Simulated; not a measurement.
# ScBRh3: further runs on the relaxed cell, part 2 of 2

This session takes ScBRh3 and sets out to relax it again with other functionals.

DFT PBE, scalar-relativistic, plane waves, PAW. The steps go on from the part before. Steps at another level of theory say so in their titles or inputs.

## (4) Relaxing with PBE+D3(BJ)

The input, input.yaml:

```yaml
crystal:
  lattice:
    - [4.1176913963, 0.0, 0.0]
    - [0.0, 4.1176913963, 0.0]
    - [0.0, 0.0, 4.1176913963]
  atoms:
    - { symbol: Sc, position: [0.0, 0.0, 0.0] }
    - { symbol: B, position: [0.5, 0.5, 0.5] }
    - { symbol: Rh, position: [0.0, 0.5, 0.5] }
    - { symbol: Rh, position: [0.5, 0.0, 0.5] }
    - { symbol: Rh, position: [0.5, 0.5, 0.0] }
basis:
  ecutwfc: 420
kpoints:
  mp_grid: { grid: [10, 10, 10] }
hamiltonian:
  xc: pbe
  dispersion: d3bj
scf:
  occupations: { method: gaussian, width: 0.1 }
output:
  forces: true
  stress: true
  eigenvalues: true
  write_density: true
  write_potential: true
  elf: true
  volumetric_format: npy
relax:
  adjacent_minimum: "off"
  f_tol: 0.005
  max_steps: 50
  cell: { stress_tol: 0.05 }
```

Launch:

```
dft run input.yaml --threads 1 --pin off --max-ram 2560MiB --backend cpu --events-out ev --progress --plain --runs-dir out
```

Output:

```text
Warning: RAYON_NUM_THREADS=1 ignored (pool sized by the plan → 1); use --threads N
[... 5 set-up lines as earlier in the session ...]
Functional definition: PBE
  parameter kappa = 0.804
  parameter beta = 0.06672455060314922
  exchange = pbe_x(kappa = kappa, mu = beta*pi^2/3)
  correlation = pbe_c(beta = beta)
Crystal: 5 atoms, lattice volume = 69.817 Å³
Basis set: ecut = 420 eV, 1357 PW (Γ), exchange–correlation on 60×60×60 points (8 copies of the dense FFT grid, shifted against one another)
Bands: 39, of which v1, the nominal top of the filled ones, is band 33 counted from 1 (32 counted from 0)
[... 2 set-up lines as earlier in the session ...]
k-points: 56 of 1000
[... 9 set-up lines as earlier in the session ...]
Functional: x = pbe(κ = 0.804, μ = 0.2195149727645171), c = pbe(β = 0.06672455060314922)
SCF iter   1: F=—  HF=-21506.694370 eV  |F-HF|=—  |Δ(HF+E_count)|=         —  Δρ=3.53e-3  dr2=7.52e-3  ethr=1.77e-3  ⟨swp⟩=5.1  Hψ=7047  notcnv=0
preconditioner: auto → Kerker (q_TF=auto, 2.696 Å⁻¹)  [metal: Δε(μ)=0.010 eV  Ē_g=5.228 eV  σ=0.100 eV  W_gap=0.06  n_scr=26 (ndim 8)  ℏωp=25.5 eV  f_vac=0.000  D(μ)=3.49/eV (n_scr^D=26)]
SCF iter   2: F=—  HF=-21506.696636 eV  |F-HF|=—  |Δ(HF+E_count)|=   2.27e-3  Δρ=1.94e-3  dr2=3.04e-3  ethr=1.16e-5  ⟨swp⟩=1.9  Hψ=3212  notcnv=0
SCF iter   3: F=—  HF=-21506.696474 eV  |F-HF|=—  |Δ(HF+E_count)|=   1.62e-4  Δρ=4.00e-4  dr2=1.54e-4  ethr=4.68e-6  ⟨swp⟩=2.0  Hψ=2619  notcnv=0
SCF iter   4: F=—  HF=-21506.696438 eV  |F-HF|=—  |Δ(HF+E_count)|=   3.65e-5  Δρ=1.38e-4  dr2=1.57e-5  ethr=2.37e-7  ⟨swp⟩=2.0  Hψ=2754  notcnv=0
SCF iter   5: F=—  HF=-21506.696446 eV  |F-HF|=—  |Δ(HF+E_count)|=   7.79e-6  Δρ=3.76e-5  dr2=3.09e-7  ethr=2.42e-8  ⟨swp⟩=2.0  Hψ=2854  notcnv=0
SCF iter   6: F=-21506.696446 eV  HF=-21506.696446 eV  |F-HF|=5.46e-9  |Δ(HF+E_count)|=   1.28e-7  Δρ=7.46e-6  dr2=1.96e-8  ethr=1.54e-10  ⟨swp⟩=11.0  Hψ=13638  notcnv=0
SCF 1 converged in 6 iterations: F = -21506.696446 eV  dr2 = 1.96e-8
relax step   1: F+E_penalty+E_count = -21506.69644587 eV  Δ(F+E_penalty+E_count) = +0.000e0 eV  max|allowed force component| = 6.966e-29 eV/Å  Δτ_max = 0.0000 Å  P = -5.983 GPa  Ω = 69.817 Å³  (6 SCF iters, dr2 threshold 1.00e-7 eV, accepted)
Crystal: 5 atoms, lattice volume = 67.096 Å³
[... 2 set-up lines as earlier in the session ...]
iter 1 solved again at ethr=1.67e-4 eV; its pass at ethr=3.10e-3 eV (dr2=1.09e-1 eV) is discarded
SCF iter   1: F=—  HF=-21506.753449 eV  |F-HF|=—  |Δ(HF+E_count)|=         —  Δρ=1.03e-2  dr2=1.09e-1  ethr=1.67e-4  ⟨swp⟩=1.0  Hψ=9392  notcnv=0
preconditioner: auto → Kerker (q_TF=auto, 2.714 Å⁻¹)  [metal: Δε(μ)=0.012 eV  Ē_g=9.261 eV  σ=0.100 eV  W_gap=0.07  n_scr=26 (ndim 8)  ℏωp=28.3 eV  f_vac=0.000  D(μ)=3.22/eV (n_scr^D=26)]
SCF iter   2: F=—  HF=-21506.738592 eV  |F-HF|=—  |Δ(HF+E_count)|=   1.49e-2  Δρ=4.55e-3  dr2=2.36e-2  ethr=1.67e-4  ⟨swp⟩=1.3  Hψ=2202  notcnv=0
SCF iter   3: F=—  HF=-21506.734534 eV  |F-HF|=—  |Δ(HF+E_count)|=   4.06e-3  Δρ=9.89e-4  dr2=1.02e-3  ethr=3.63e-5  ⟨swp⟩=2.0  Hψ=2895  notcnv=0
SCF iter   4: F=—  HF=-21506.734308 eV  |F-HF|=—  |Δ(HF+E_count)|=   2.26e-4  Δρ=1.71e-4  dr2=3.28e-5  ethr=1.56e-6  ⟨swp⟩=2.0  Hψ=3016  notcnv=0
SCF iter   5: F=—  HF=-21506.734313 eV  |F-HF|=—  |Δ(HF+E_count)|=   5.09e-6  Δρ=5.63e-5  dr2=3.44e-6  ethr=5.05e-8  ⟨swp⟩=2.0  Hψ=2875  notcnv=0
SCF iter   6: F=-21506.734313 eV  HF=-21506.734313 eV  |F-HF|=1.98e-8  |Δ(HF+E_count)|=   4.88e-7  Δρ=1.05e-5  dr2=6.43e-8  ethr=7.69e-10  ⟨swp⟩=9.7  Hψ=14530  notcnv=0
SCF 2 converged in 6 iterations: F = -21506.734313 eV  dr2 = 6.43e-8
relax step   2: F+E_penalty+E_count = -21506.73431258 eV  Δ(F+E_penalty+E_count) = -3.787e-2 eV  max|allowed force component| = 6.508e-30 eV/Å  Δτ_max = 0.0000 Å  P = +2.091 GPa  Ω = 67.096 Å³  energy of the carried Pulay correction = +2.255e-3 eV  (6 SCF iters, dr2 threshold 5.00e-7 eV, accepted)
Crystal: 5 atoms, lattice volume = 67.780 Å³
iter 1 solved again at ethr=1.09e-5 eV; its pass at ethr=3.10e-3 eV (dr2=7.08e-3 eV) is discarded
SCF iter   1: F=—  HF=-21506.739200 eV  |F-HF|=—  |Δ(HF+E_count)|=         —  Δρ=2.62e-3  dr2=7.14e-3  ethr=1.09e-5  ⟨swp⟩=1.8  Hψ=8106  notcnv=0
preconditioner: auto → Kerker (q_TF=auto, 2.709 Å⁻¹)  [metal: Δε(μ)=0.014 eV  Ē_g=9.256 eV  σ=0.100 eV  W_gap=0.08  n_scr=26 (ndim 8)  ℏωp=28.2 eV  f_vac=0.000  D(μ)=3.33/eV (n_scr^D=26)]
SCF iter   2: F=—  HF=-21506.738201 eV  |F-HF|=—  |Δ(HF+E_count)|=   9.99e-4  Δρ=1.16e-3  dr2=1.56e-3  ethr=1.09e-5  ⟨swp⟩=1.2  Hψ=2198  notcnv=0
SCF iter   3: F=—  HF=-21506.737922 eV  |F-HF|=—  |Δ(HF+E_count)|=   2.79e-4  Δρ=2.45e-4  dr2=5.71e-5  ethr=2.39e-6  ⟨swp⟩=2.0  Hψ=2902  notcnv=0
SCF iter   4: F=—  HF=-21506.737917 eV  |F-HF|=—  |Δ(HF+E_count)|=   4.76e-6  Δρ=4.26e-5  dr2=1.88e-6  ethr=8.78e-8  ⟨swp⟩=2.0  Hψ=3020  notcnv=0
iter 5 did not close the SCF: its close was put off for the readings that it lacked (scf_convergence_deferred on its scf_iter line)
SCF iter   5: F=-21506.737917 eV  HF=-21506.737917 eV  |F-HF|=1.21e-7  |Δ(HF+E_count)|=   6.93e-8  Δρ=1.26e-5  dr2=1.80e-7  ethr=2.89e-9  ⟨swp⟩=2.1  Hψ=2736  notcnv=0
SCF iter   6: F=-21506.737917 eV  HF=-21506.737917 eV  |F-HF|=1.08e-9  |Δ(HF+E_count)|=   2.58e-8  Δρ=2.48e-6  dr2=3.81e-9  ethr=2.77e-10  ⟨swp⟩=6.0  Hψ=13099  notcnv=0
SCF 3 converged in 6 iterations: F = -21506.737917 eV  dr2 = 3.81e-9
relax step   3: F+E_penalty+E_count = -21506.73791725 eV  Δ(F+E_penalty+E_count) = -3.605e-3 eV  max|allowed force component| = 4.297e-29 eV/Å  Δτ_max = 0.0000 Å  P = -0.112 GPa  Ω = 67.780 Å³  energy of the carried Pulay correction = +1.680e-3 eV  (6 SCF iters, dr2 threshold 5.00e-7 eV, accepted)
Crystal: 5 atoms, lattice volume = 67.745 Å³
iter 1 solved again at ethr=2.97e-8 eV; its pass at ethr=3.10e-3 eV (dr2=1.93e-5 eV) is discarded
SCF iter   1: F=—  HF=-21506.737953 eV  |F-HF|=—  |Δ(HF+E_count)|=         —  Δρ=1.35e-4  dr2=1.87e-5  ethr=2.97e-8  ⟨swp⟩=2.2  Hψ=7879  notcnv=0
preconditioner: auto → Kerker (q_TF=auto, 2.710 Å⁻¹)  [metal: Δε(μ)=0.014 eV  Ē_g=9.248 eV  σ=0.100 eV  W_gap=0.08  n_scr=26 (ndim 8)  ℏωp=28.2 eV  f_vac=0.000  D(μ)=3.31/eV (n_scr^D=26)]
SCF iter   2: F=—  HF=-21506.737960 eV  |F-HF|=—  |Δ(HF+E_count)|=   7.10e-6  Δρ=5.99e-5  dr2=4.06e-6  ethr=2.88e-8  ⟨swp⟩=1.2  Hψ=2196  notcnv=0
SCF iter   3: F=—  HF=-21506.737959 eV  |F-HF|=—  |Δ(HF+E_count)|=   7.19e-7  Δρ=1.26e-5  dr2=1.47e-7  ethr=6.25e-9  ⟨swp⟩=2.0  Hψ=2897  notcnv=0
iter 4 did not close the SCF: its close was put off for the readings that it lacked (scf_convergence_deferred on its scf_iter line)
SCF iter   4: F=-21506.737959 eV  HF=-21506.737959 eV  |F-HF|=2.98e-9  |Δ(HF+E_count)|=   3.30e-8  Δρ=2.14e-6  dr2=4.82e-9  ethr=2.26e-10  ⟨swp⟩=2.0  Hψ=3018  notcnv=0
iter 5 did not close the SCF: its close was put off for the readings that it lacked (scf_convergence_deferred on its scf_iter line)
SCF iter   5: F=-21506.737959 eV  HF=-21506.737959 eV  |F-HF|=3.71e-10  |Δ(HF+E_count)|=  1.53e-10  Δρ=6.83e-7  dr2=5.39e-10  ethr=7.42e-12  ⟨swp⟩=2.0  Hψ=2661  notcnv=0
SCF iter   6: F=-21506.737959 eV  HF=-21506.737959 eV  |F-HF|=3.64e-12  |Δ(HF+E_count)|=  7.28e-11  Δρ=1.31e-7  dr2=1.10e-11  ethr=1.00e-12  ⟨swp⟩=4.5  Hψ=9489  notcnv=0
SCF 4 converged in 6 iterations: F = -21506.737959 eV  dr2 = 1.10e-11
relax step   4: F+E_penalty+E_count = -21506.73795922 eV  Δ(F+E_penalty+E_count) = -4.197e-5 eV  max|allowed force component| = 9.059e-30 eV/Å  Δτ_max = 0.0000 Å  P = -0.002 GPa  Ω = 67.745 Å³  energy of the carried Pulay correction = +1.709e-3 eV  (6 SCF iters, accepted)
[... 1 set-up line as earlier in the session ...]
iter 1 solved again at ethr=2.09e-7 eV; its pass at ethr=3.10e-3 eV (dr2=1.36e-4 eV) is discarded
SCF iter   1: F=—  HF=-21506.736216 eV  |F-HF|=—  |Δ(HF+E_count)|=         —  Δρ=9.36e-5  dr2=9.70e-7  ethr=2.09e-7  ⟨swp⟩=3.0  Hψ=12476  notcnv=0
preconditioner: auto → Kerker (q_TF=auto, 2.710 Å⁻¹)  [metal: Δε(μ)=0.014 eV  Ē_g=9.249 eV  σ=0.100 eV  W_gap=0.08  n_scr=26 (ndim 8)  ℏωp=28.2 eV  f_vac=0.000  D(μ)=3.31/eV (n_scr^D=26)]
SCF iter   2: F=—  HF=-21506.736225 eV  |F-HF|=—  |Δ(HF+E_count)|=   8.90e-6  Δρ=4.68e-5  dr2=2.06e-7  ethr=1.49e-9  ⟨swp⟩=2.9  Hψ=4448  notcnv=0
SCF iter   3: F=—  HF=-21506.736226 eV  |F-HF|=—  |Δ(HF+E_count)|=   2.48e-7  Δρ=7.00e-6  dr2=5.54e-9  ethr=3.16e-10  ⟨swp⟩=2.0  Hψ=3937  notcnv=0
SCF iter   4: F=—  HF=-21506.736226 eV  |F-HF|=—  |Δ(HF+E_count)|=   8.14e-9  Δρ=5.94e-7  dr2=7.58e-11  ethr=8.52e-12  ⟨swp⟩=2.0  Hψ=3900  notcnv=0
iter 5 did not close the SCF: its close was put off for the readings that it lacked (scf_convergence_deferred on its scf_iter line)
SCF iter   5: F=-21506.736226 eV  HF=-21506.736226 eV  |F-HF|=3.64e-12  |Δ(HF+E_count)|=  5.46e-11  Δρ=1.76e-7  dr2=8.86e-12  ethr=1.00e-12  ⟨swp⟩=1.0  Hψ=2184  notcnv=0
iter 6 did not close the SCF: its close was put off for the readings that it lacked (scf_convergence_deferred on its scf_iter line)
SCF iter   6: F=-21506.736226 eV  HF=-21506.736226 eV  |F-HF|=3.64e-12  |Δ(HF+E_count)|=  3.64e-12  Δρ=3.23e-8  dr2=6.98e-13  ethr=1.00e-12  ⟨swp⟩=1.0  Hψ=2184  notcnv=0
iter 7 did not close the SCF: its close was put off for the readings that it lacked (scf_convergence_deferred on its scf_iter line)
SCF iter   7: F=-21506.736226 eV  HF=-21506.736226 eV  |F-HF|=7.28e-12  |Δ(HF+E_count)|=    0.00e0  Δρ=9.40e-9  dr2=5.52e-14  ethr=1.00e-12  ⟨swp⟩=1.0  Hψ=2184  notcnv=0
iter 8 did not close the SCF: its close was put off for the readings that it lacked (scf_convergence_deferred on its scf_iter line)
SCF iter   8: F=-21506.736226 eV  HF=-21506.736226 eV  |F-HF|=0.00e0  |Δ(HF+E_count)|=    0.00e0  Δρ=1.62e-9  dr2=9.10e-16  ethr=1.00e-12  ⟨swp⟩=1.0  Hψ=2184  notcnv=0
SCF iter   9: F=-21506.736226 eV  HF=-21506.736226 eV  |F-HF|=3.64e-12  |Δ(HF+E_count)|=  3.64e-12  Δρ=3.17e-10  dr2=2.87e-17  ethr=1.00e-12  ⟨swp⟩=2.0  Hψ=5332  notcnv=0
SCF 5 converged in 9 iterations: F = -21506.736226 eV  dr2 = 2.87e-17
relax step   5: F+E_penalty+E_count = -21506.73622563 eV  Δ(F+E_penalty+E_count) = +1.734e-3 eV  max|allowed force component| = 8.967e-30 eV/Å  Δτ_max = 0.0000 Å  P = -0.004 GPa  Ω = 67.745 Å³  stress off target by 4.20e-3 GPa  SCF on the basis re-selected at this cell (its energy is not comparable with the rows above)  (9 SCF iters)
basis re-selected at this cell: Δ(F+E_penalty+E_count) = +1.734e-3 eV, ΔP = -0.002 GPa vs the last step (what re-selecting the basis moved, of the pressure what is left beyond the Pulay correction that the steps carried, after the strain that the cell walked since its last selection, with what the two solves' SCF thresholds leave and, on support functions, any second-order correction that the steps lacked; it is no measure of the basis error at this ecutwfc). This SCF's stress stands 4.20e-3 GPa from its target on what of the cell is left free (relax.cell.stress_tol is 5.00e-2 GPa) and its largest allowed force component is 8.97e-30 eV/Å (relax.f_tol is 5.00e-3 eV/Å): within both
SCF converged after 9 iterations
Free energy (F): -21506.736226 eV
Harris-Foulkes:  -21506.736226 eV  (|F-HF|=3.64e-12)
Internal energy: -21506.719685 eV  (E = F + TS)
E sigma→0 (E₀):  -21506.727955 eV
Entropy (-TS):   -0.016541 eV (-3.308 meV/atom)
Fermi energy:    17.849102 eV
--- Per-component energies (eV) ---
  E_band       = -514.202586
  E_kinetic    = 2037.936155
  E_local      = -6267.859082  (includes V_loc(G=0)·N_el)
  E_nonlocal   = 1157.093410
  E_hartree    = 2249.936965
  E_xc         = -806.188957
  E_vxc        = -1008.344516  (∫ρ·V_xc dr)
  E_paw        = -11795.313041  (= ΣΔE_a)
  E_vpaw       = -932.905184  (= ΣTr[D̂ρ^β])
  E_aug_tail   = 0.002701  (compensation charges beyond the density's cutoff)
  E_ewald      = -8079.740459
  E_disp       = -2.587376  (pairwise vdW)
  E_smearing   = -0.016541  (= −TS)
  E_closure    = -0.000000  (closes the sum)
  Σ components = -21506.736226   (vs F -21506.736226, Δ=0.00e0)
--- Forces (eV/Å), atoms counted from 1 ---
  atom   1  Sc    -0.00000000     0.00000000     0.00000000
  atom   2  B      0.00000000     0.00000000    -0.00000000
  atom   3  Rh     0.00000000    -0.00000000     0.00000000
  atom   4  Rh     0.00000000    -0.00000000    -0.00000000
  atom   5  Rh    -0.00000000    -0.00000000    -0.00000000
  max |Σ_I F_I| component: 1.83e-29 eV/Å
--- Stress (GPa, compression-positive) ---
       -0.004197      -0.000000      -0.000000
       -0.000000      -0.004197      -0.000000
       -0.000000      -0.000000      -0.004197
  P = ⅓ Tr σ = -0.0042 GPa (-0.042 kbar)
--- Band table (eV; the first three rows and the last of 56) ---
  k-point 0: bands = ["-60.5117", "-60.4633", "-60.4633", "-31.4552", "-28.7738", "-28.7738", "-28.7738", "-28.2254", "-28.2254", "-28.2254", "-28.2187", "-28.2187", "-28.2187", "-10.0626", "-10.0626", "-10.0626", "7.2785", "12.1345", "13.2033", "13.2033", "13.2033", "13.5210", "13.5210", "15.9959", "15.9959", "15.9959", "16.4898", "16.4898", "17.0603", "17.0603", "17.0603", "18.1880", "18.1887", "18.1887", "18.1887", "20.7874", "20.7874", "21.7579", "21.7579"]
  k-point 1: bands = ["-60.5107", "-60.4643", "-60.4633", "-31.4555", "-28.7723", "-28.7723", "-28.7708", "-28.2281", "-28.2261", "-28.2261", "-28.2196", "-28.2196", "-28.2190", "-10.0658", "-10.0630", "-10.0630", "7.3617", "12.2250", "13.2374", "13.2436", "13.2436", "13.5640", "13.6052", "15.7615", "15.9418", "15.9847", "15.9847", "16.4957", "16.7534", "16.7534", "17.3712", "18.1112", "18.1889", "18.5404", "18.5404", "20.7468", "20.8463", "21.5656", "21.5656"]
  k-point 2: bands = ["-60.5077", "-60.4673", "-60.4632", "-31.4562", "-28.7683", "-28.7683", "-28.7627", "-28.2354", "-28.2288", "-28.2288", "-28.2209", "-28.2209", "-28.2196", "-10.0742", "-10.0643", "-10.0643", "7.5992", "12.4838", "13.3332", "13.3634", "13.3634", "13.6720", "13.8464", "14.6779", "15.7943", "15.8023", "15.8023", "16.4262", "16.4262", "16.5087", "17.3351", "17.8870", "18.1894", "19.1078", "19.1078", "20.6398", "20.9048", "21.1732", "21.1732"]
  k-point 55: bands = ["-60.4794", "-60.4794", "-60.4794", "-31.4525", "-28.9792", "-28.6180", "-28.6180", "-28.3479", "-28.3479", "-28.3479", "-28.1335", "-28.1335", "-28.1335", "-10.0784", "-10.0784", "-10.0784", "10.9677", "10.9677", "10.9677", "11.9538", "13.4780", "14.8509", "14.8509", "14.8509", "15.2468", "15.2468", "15.2468", "16.5707", "16.5707", "18.0105", "18.0105", "18.0105", "18.6783", "18.6783", "18.6783", "19.9390", "19.9390", "19.9390", "21.3900"]
--- Relaxed structure (4 steps of the walk, 4 accepted, 1 SCFs on fresh bases) ---
  F+E_penalty+E_count = -21506.73622563 eV   max|allowed force component| = 8.967e-30 eV/Å   (the final SCF, on the basis selected at the relaxed cell)
  cell:  # Å, volume = 67.7447 Å³
    - [4.076540608343441, 1.79753461476142e-33, -2.5679065925163143e-34]
    - [2.182720603638867e-33, 4.076540608343441, -1.2839532962581572e-34]
    - [0.0, -1.2839532962581572e-34, 4.076540608343441]
  atoms:
    - { symbol: Sc, position: [-1.4518833395673482e-35, 2.0584587616162686e-36, 7.795346789621823e-37] }
    - { symbol: B, position: [0.5, 0.5, 0.5] }
    - { symbol: Rh, position: [8.867206973107168e-36, 0.5, 0.5] }
    - { symbol: Rh, position: [0.5, -1.8392146331210477e-36, 0.5] }
    - { symbol: Rh, position: [0.5, 0.5, -1.9488366973578605e-37] }
```

Run time: 49 s. Hardware: 1 thread of AMD EPYC 7R43 (Zen 3), shared host; peak memory 0.48 GiB.

Relaxation path:

| step | E - E(step 1) (eV/cell) | largest force component (eV/Å) | pressure (GPa) | volume (Å³) |
| --- | --- | --- | --- | --- |
| 1 | 0.0000 | 0.0000 | -5.98 | 69.82 |
| 2 | -0.0379 | 0.0000 | 2.09 | 67.10 |
| 3 | -0.0415 | 0.0000 | -0.11 | 67.78 |
| 4 | -0.0415 | 0.0000 | 0.00 | 67.74 |
| 5 | -0.0398 | 0.0000 | 0.00 | 67.74 |

Step 1 is the start. Step 5 repeats the geometry before it on a plane-wave basis chosen anew for that cell, so its energy need not be comparable with the rows above.

|  | before | after | change |
| --- | --- | --- | --- |
| a (Å) | 4.118 | 4.077 | -1.0 % |
| b (Å) | 4.118 | 4.077 | -1.0 % |
| c (Å) | 4.118 | 4.077 | -1.0 % |
| volume (Å³/atom) | 13.96 | 13.55 | -3.0 % |
| shortest distance (Å) | 2.059 | 2.038 | -1.0 % |
| space group (0.01 Å) | Pm-3m | Pm-3m | same |

The run keeps the 48 symmetry operations of the start, so it could not have lowered the symmetry.

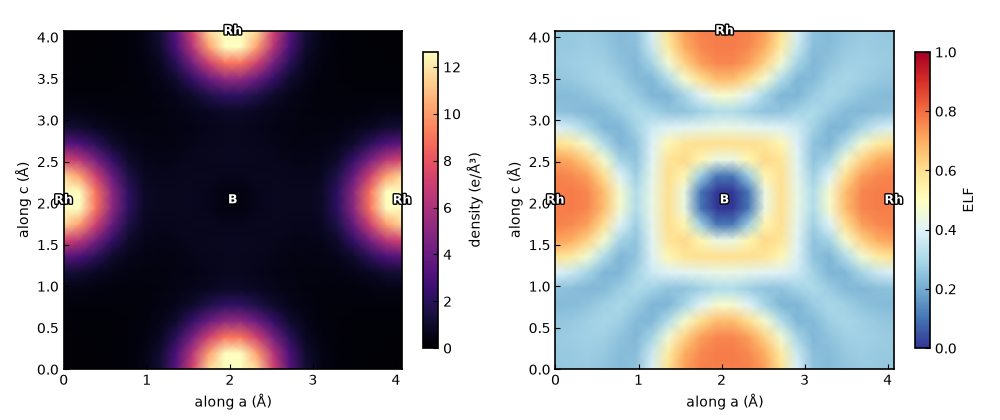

Density (left) and ELF (right) in a lattice plane of the grid's cell (edges 4.08 and 4.08 Å, at 0.500 of the third edge), which holds B and Rh. Only atoms in the plane are labelled; the density scale stops at 12.64 e/Å³. Both are smooth fields of the valence electrons: close to the nuclei they are not physical.

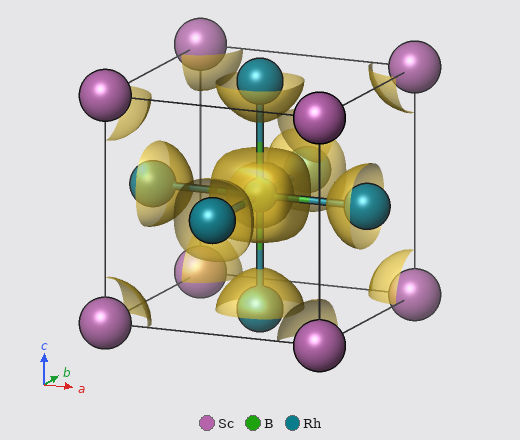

Surface of ELF = 0.54, drawn in one cell.

Outside the cores ELF peaks at 0.62 beside B, off the lines to its neighbours, 0.7 Å from B; 0.60 in the shell around B, 0.7 Å from B.

## (5) Changing settings: mixing.algorithm msr1, mixing.beta 0.1, mixing.ndim 16

The input, input.yaml:

```yaml
crystal:
  lattice:
    - [4.0765406083, 0.0, 0.0]
    - [0.0, 4.0765406083, 0.0]
    - [0.0, 0.0, 4.0765406083]
  atoms:
    - { symbol: Sc, position: [0.0, 0.0, 0.0] }
    - { symbol: B, position: [0.5, 0.5, 0.5] }
    - { symbol: Rh, position: [0.0, 0.5, 0.5] }
    - { symbol: Rh, position: [0.5, 0.0, 0.5] }
    - { symbol: Rh, position: [0.5, 0.5, 0.0] }
basis:
  ecutwfc: 420
kpoints:
  mp_grid: { grid: [10, 10, 10] }
hamiltonian:
  xc: pbe
  dispersion: d3bj
scf:
  occupations: { method: gaussian, width: 0.1 }
  mixing: { algorithm: msr1, beta: 0.1, ndim: 16 }
output:
  forces: true
  eigenvalues: true
  stress: true
```

Launch:

```
dft run input.yaml --threads 1 --pin off --max-ram 2560MiB --backend cpu --events-out ev --progress --plain --runs-dir out
```

Output (excerpt; [...] marks lines left out):

```text
Warning: RAYON_NUM_THREADS=1 ignored (pool sized by the plan → 1); use --threads N
[...]
[... 5 set-up lines as earlier in the session ...]
[...]
Crystal: 5 atoms, lattice volume = 67.745 Å³
[...]
  atom   2  B      0.00000000    -0.00000000    -0.00000000
  atom   3  Rh     0.00000000    -0.00000000    -0.00000000
  atom   4  Rh     0.00000000    -0.00000000    -0.00000000
  atom   5  Rh     0.00000000    -0.00000000    -0.00000000
[...]
--- Stress (GPa, compression-positive) ---
       -0.003992      -0.000000       0.000000
       -0.000000      -0.003992       0.000000
       -0.000000       0.000000      -0.003992
  P = ⅓ Tr σ = -0.0040 GPa (-0.040 kbar)
--- Band table (eV; the first three rows and the last of 56) ---
[...]
```

Wall time 7.4 s (1 thread of AMD EPYC 7R43 (Zen 3), shared host); peak memory 0.43 GiB.

```tsv
run	ending	energy change	pressure (GPa)	gap (eV)	force (eV/Å)	cycles	time
step 4	converged	0	0.0	0.00	0.00	-	49 s
variant	converged	0.0 meV/atom	0.0	0.00	0.00	8	7.4 s
```

The changed mixing doesn't alter the result here (within 0.5 meV/atom).

## (6) Relaxed cells side by side

Lengths are those of the vectors of the cell that was run.

```tsv
functional	a (Å)	b (Å)	c (Å)	volume (Å³/atom)	against the listed cell	gap on the mesh (eV)
PBE	4.118	4.118	4.118	13.96	+2.9 %	0.00
PBEsol	4.071	4.071	4.071	13.49	-0.5 %	0.00
PBE+D3(BJ)	4.077	4.077	4.077	13.55	-0.1 %	0.00
```

## (7) What came out

This closing draws on all 2 parts.

| quantity | value |
| --- | --- |
| step 3, run with occupations.method tetrahedron_uncorrected, chi_scale 0.0, width left out (against step 2) | +5.4 meV/atom |
| step 5, run with mixing.algorithm msr1, mixing.beta 0.1, mixing.ndim 16 (against step 4) | 0.0 meV/atom |

In words: The volumes rise in the order PBEsol, PBE+D3(BJ), PBE, over 3.5 %. PBE+D3(BJ) comes nearest to the reported cell (-0.1 %), which holds thermal expansion that these runs lack.
